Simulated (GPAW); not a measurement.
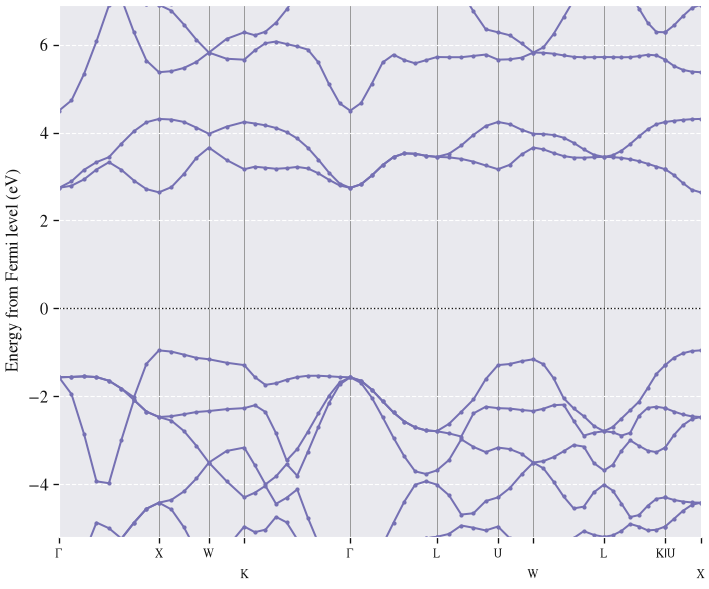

Band structure. Energies are counted from the Fermi level. The path has few k points, so lines between them are rough.

The material is fluorite-type HfO2, space group Fm-3m (No. 225), 3 atoms in the primitive cell; cubic a = 5.115 Å.

GPAW; PBEsol, PAW data sets generated in the run's folder for this functional, no spin polarisation, no spin-orbit coupling, 9×9×9 k mesh, 800 eV cutoff.

Read off the fundamental gap and say whether it is direct.

Answer. A wide-gap semiconductor or insulator. The gap along this path is 3.60 eV and direct: both edges lie at X.

What are the direct gaps at U, Γ and W?

Answer. The direct gaps are 4.46 eV at U, 4.31 eV at Γ and 4.82 eV at W.

Spin-orbit coupling is left out, which matters for Hf. LDA, GGA and most meta-GGA functionals understate gaps. The cell is at −10 GPa in this functional. The usual form of HfO2 is monoclinic (baddeleyite).

The PBEsol band structure behind this (3 atoms in its input) took 32 s of wall time on one thread of Intel Xeon 6975P-C (Granite Rapids). The host was shared with other jobs.
